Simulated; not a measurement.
## Energy of W along a strain of the cell

System: W (I4/mmm, 1 atom in the cell).
Method: DFT r2SCAN, scalar-relativistic, plane waves, PAW, no spin polarisation.

The 8 runs differ only in the geometry, by a strain of the cell at fixed fractional positions. Against run 5, the strain is εzz = η. The structure derives from an entry of the Crystallography Open Database.

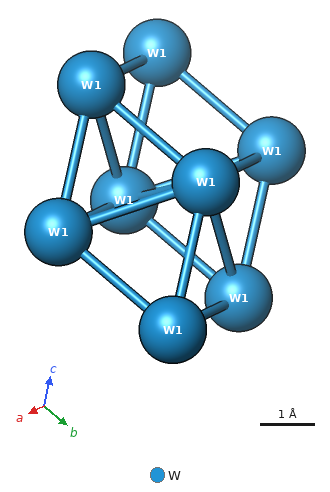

Figure 1. The structure of run 5 (ball-and-stick view of the reduced cell, seen slightly off an axis; atoms are numbered from 1 in the order of the input). An atom can appear more than once, as a periodic image.

## Input of run 5
```yaml
crystal:
  lattice:
    - [0.0, 2.03, 2.0706]
    - [2.03, 0.0, 2.0706]
    - [2.03, 2.03, 0.0]
  atoms:
    - { symbol: W, position: [0.0, 0.0, 0.0] }
basis:
  ecutwfc: 500
kpoints:
  mp_grid: { grid: [20, 20, 20] }
hamiltonian:
  xc: r2scan
scf:
  occupations: { method: gaussian, width: 0.15 }
output:
  forces: true
  stress: true
  eigenvalues: true
```

Command:
```bash
dft run input.yaml --threads 1 --pin off --max-ram 2560MiB --backend cpu --events-out ev --progress --plain --runs-dir out
```

Lattice vectors (Å) and fractional positions of run 5:
```
   0.000000    2.030000    2.070600
   2.030000    0.000000    2.070600
   2.030000    2.030000    0.000000
W   0.000000  0.000000  0.000000
```

Run 3 differs from it as follows:
```diff
-    - [0.0, 2.03, 2.0706]
-    - [2.03, 0.0, 2.0706]
+    - [0.0, 2.03, 2.0097]
+    - [2.03, 0.0, 2.0097]
```

## Results, with one run withheld

```tsv
run	strain parameter η (%)	free energy per atom, from the lowest run given (meV)	pressure (GPa)
1	−5.8824	0.00	2.83
2	−4.9020	9.40	−0.33
3	−2.9412	?	?
4	−0.9804	47.69	−11.40
5	0.0000	56.63	−13.85
6	0.9804	66.07	−16.19
7	1.4706	71.17	−17.32
8	1.9608	76.57	−18.41
```

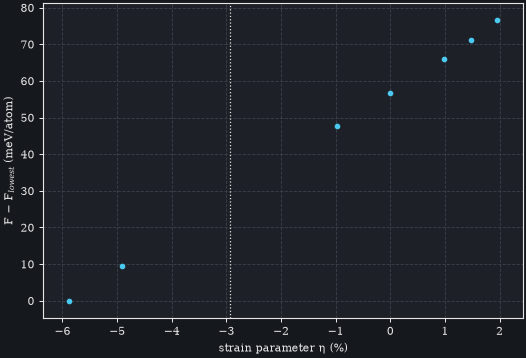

Figure 2. Free energy per atom of the runs given; the dotted line marks run 3.

Estimate the energy of run 3 from the others.

A cubic polynomial in the coordinate, fitted to the 7 runs given, misses them by at most 0.39 meV per atom. With x = η + 1.0504, it reads F = 46.628 + 9.5654 x + 0.049553 x² + 0.015209 x³ (meV per atom). At run 3 it gives 28.62 meV per atom, and the run itself gives 29.18. The fit has no minimum inside this range. The fit misses that run by 0.56 meV per atom.

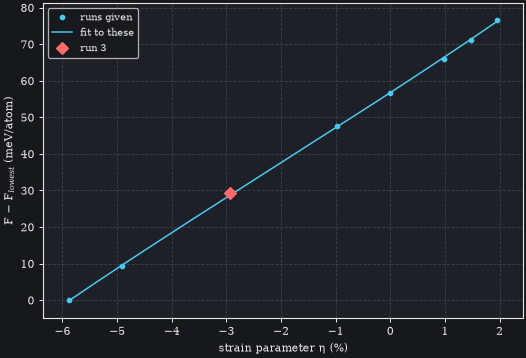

Figure 3. The fit and the withheld run.

## Output, shortened to warnings, some set-up lines, iterations and results (run 3)
```
Basis set: ecut = 500 eV, 411 PW (Γ), exchange–correlation on 96×96×96 points (64 copies of the dense FFT grid, shifted against one another)
Symmetry: 16 space group operations
k-points: 641 of 8000
Initial density: superposition of atomic densities (neutral atoms: chi_scale 0, normalization atom), corrected by the library's trained network
[...]
SCF iter   1: F=—  HF=-10396.728523 eV  |F-HF|=—  |Δ(HF+E_count)|=         —  Δρ=6.19e-3  dr2=3.07e-3  dr2_τ=4.10e-2  ethr=1.77e-3  ⟨swp⟩=5.0  Hψ=40335  notcnv=0
SCF iter   2: F=—  HF=-10396.739754 eV  |F-HF|=—  |Δ(HF+E_count)|=   1.12e-2  Δρ=3.03e-3  dr2=4.03e-4  dr2_τ=9.01e-5  ethr=2.20e-5  ⟨swp⟩=2.3  Hψ=15152  notcnv=0
SCF iter   3: F=—  HF=-10396.740174 eV  |F-HF|=—  |Δ(HF+E_count)|=   4.20e-4  Δρ=1.08e-3  dr2=5.24e-5  dr2_τ=1.49e-5  ethr=2.88e-6  ⟨swp⟩=2.4  Hψ=9025  notcnv=0
SCF iter   4: F=—  HF=-10396.740226 eV  |F-HF|=—  |Δ(HF+E_count)|=   5.21e-5  Δρ=4.68e-5  dr2=1.57e-7  dr2_τ=4.05e-8  ethr=3.75e-7  ⟨swp⟩=2.7  Hψ=10866  notcnv=0
SCF iter   5: F=-10396.740226 eV  HF=-10396.740226 eV  |F-HF|=4.90e-9  |Δ(HF+E_count)|=   1.22e-7  Δρ=9.25e-6  dr2=4.59e-9  dr2_τ=5.60e-10  ethr=1.12e-9  ⟨swp⟩=2.1  Hψ=10770  …
SCF iter   6: F=-10396.740226 eV  HF=-10396.740226 eV  |F-HF|=1.09e-11  |Δ(HF+E_count)|=   6.08e-9  Δρ=8.60e-7  dr2=8.36e-11  dr2_τ=1.26e-11  ethr=3.28e-11  ⟨swp⟩=2.2  …
SCF 1 converged in 6 iterations: F = -10396.740226 eV  dr2 = 8.36e-11
SCF converged after 6 iterations
Free energy (F): -10396.740226 eV
Harris-Foulkes:  -10396.740226 eV  (|F-HF|=1.09e-11)
Internal energy: -10396.725525 eV  (E = F + TS)
E sigma→0 (E₀):  -10396.732876 eV
Entropy (-TS):   -0.014701 eV (-14.701 meV/atom)
Fermi energy:    20.921877 eV
--- Per-component energies (eV) ---
  E_band       = -109.620713
  E_kinetic    = 449.180596
  E_local      = -631.109555  (includes V_loc(G=0)·N_el)
  E_nonlocal   = 1.316503
  E_hartree    = 224.777775
  E_xc         = -248.305971
  E_vxc        = -258.928314  (∫ρ·V_xc dr)
  E_paw        = -8593.055956  (= ΣΔE_a)
  E_vpaw       = -133.050175  (= ΣTr[D̂ρ^β])
  E_aug_tail   = -0.000045  (compensation charges beyond the density's cutoff)
  E_vtau       = 13.414877  (kinetic-family band-sum trace: ∫τ·v_τ [+ j·A + Jᵃ·Aᵃ] dr)
  E_ewald      = -1598.940924
  E_core_change = -0.587949  (= ΣΔE_core)
  E_smearing   = -0.014701  (= −TS)
  E_closure    = 0.000000  (closes the sum)
  Σ components = -10396.740226   (vs F -10396.740226, Δ=0.00e0)
--- Forces (eV/Å), atoms counted from 1 ---
  atom   1  W      0.00000000     0.00000000    -0.00000000
  max |Σ_I F_I| component: 4.62e-33 eV/Å
--- Stress (GPa, compression-positive) ---
       -4.569574       0.000000       0.000000
        0.000000      -4.569574       0.000000
        0.000000      -0.000000      -9.315742
  P = ⅓ Tr σ = -6.1516 GPa (-61.516 kbar)
```

Notes: Spin–orbit coupling is left out, which matters for W.

Cost: 8 timed runs behind this (r2SCAN single point) needed 22 to 32 s of wall time each (median 29 s), on one thread of Intel Xeon at 2.5 GHz (Skylake/Cascade Lake). The hosts were shared with other jobs. The program was a development build.
